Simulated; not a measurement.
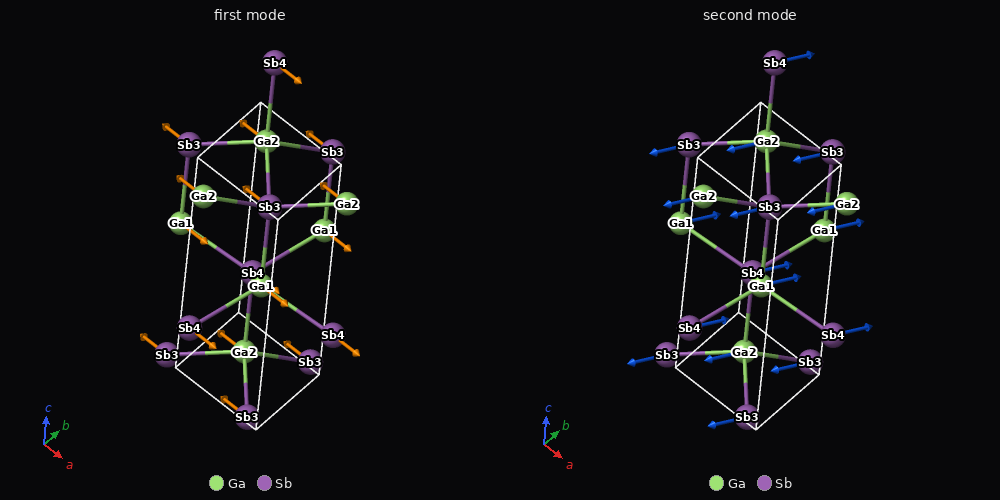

The system is GaSb (P6_3mc, No. 186; 4 atoms in the cell); the picture shows the reference structure; its two panels give the patterns of the first and the second mode as arrows. 
- The energy is mapped over two normal modes frozen in (zone-centre modes of the 4-atom cell of this scan).
- The first coordinate is: amplitude of mode 4 (37 cm⁻¹), largest displacement; the second: amplitude of mode 5 (37 cm⁻¹), largest displacement.
- Nothing is relaxed (the cell and all other modes fixed).
- Grid: 5 × 5 points; 15 points were computed and 10 follow by symmetry.
- Points are written as (first, second).
- Energies are in eV per cell, from the lowest grid point.
- 17 points of the grid have a gap on the k-mesh.
- Computed with DFT PBEsol, scalar-relativistic, plane waves, PAW. Settings: cutoff 420 eV, k-mesh 12×12×6 in the order of the run's cell vectors, gaussian smearing 0.15 eV, no spin polarisation.

Its coordinates:

```yaml
crystal:
  lattice:
    - [4.30550, 0.00000, 0.00000]
    - [-2.15275, 3.72867, 0.00000]
    - [0.00000, 0.00000, 7.10140]
  atoms:
    - { symbol: Ga, position: [0.66667, 0.33333, 0.50050] }
    - { symbol: Ga, position: [0.33333, 0.66667, 0.00050] }
    - { symbol: Sb, position: [0.66667, 0.33333, 0.87440] }
    - { symbol: Sb, position: [0.33333, 0.66667, 0.37440] }
```

The input of one point:

```yaml
crystal:
  lattice:
    - [4.305498397, 0.0, 0.0]
    - [-2.1527491985, 3.7286709877, 0.0]
    - [0.0, 0.0, 7.1013962325]
  atoms:
    - { symbol: Ga, position: [0.6666666667, 0.3333333333, 0.5005023609] }
    - { symbol: Ga, position: [0.3333333333, 0.6666666667, 0.0005023609] }
    - { symbol: Sb, position: [0.6666666667, 0.3333333333, 0.8743976391] }
    - { symbol: Sb, position: [0.3333333333, 0.6666666667, 0.3743976391] }
basis:
  ecutwfc: 420
kpoints:
  mp_grid: { grid: [12, 12, 6] }
hamiltonian:
  xc: pbesol
  pseudopotentials: { kind: paw, paw: { folder: soft_1 } }
scf:
  occupations: { method: gaussian, width: 0.15 }
output:
  forces: true
  stress: true
  eigenvalues: true
  write_density: true
  write_potential: true
  elf: true
  volumetric_format: npy
```

Range: amplitude of mode 4 (37 cm⁻¹), largest displacement from −0.4 to 0.4 Å; amplitude of mode 5 (37 cm⁻¹), largest displacement from −0.4 to 0.4 Å.

What landscape does the calculation give?

Answer. The lowest grid point is at (0.0 Å, 0.0 Å). No other kind of well shows on this grid. The highest grid point, (−0.4 Å, 0.4 Å), lies 0.434 eV above the lowest.

```tsv
second ↓, first →	−0.4	−0.2	0.0	0.2	0.4
0.4	0.434	0.250	0.188	0.250	0.434
0.2	0.261	0.091	0.040	0.091	0.261
0.0	0.195	0.041	0.000	0.041	0.195
−0.2	0.244	0.086	0.043	0.086	0.244
−0.4	0.418	0.253	0.202	0.253	0.418
```

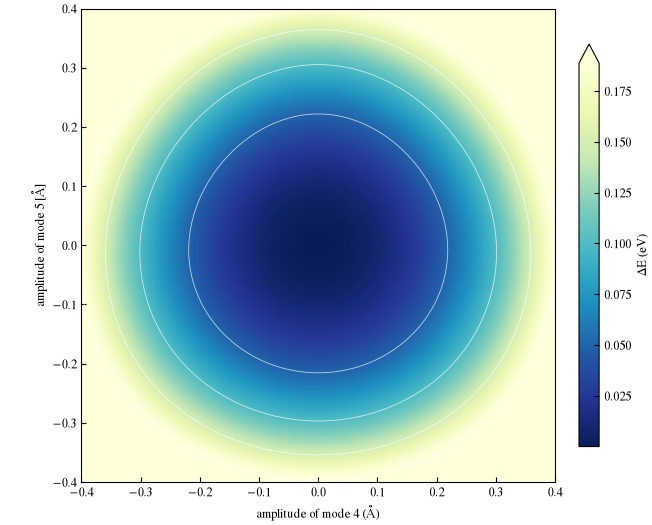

In the figure: a smooth colour map with a few white contour lines, one colour for all values above the top of the scale. Between grid points the surface is interpolated.

Time for the 15 points that were run: 21 min on 2 threads of Arm Neoverse N1 (shared host).
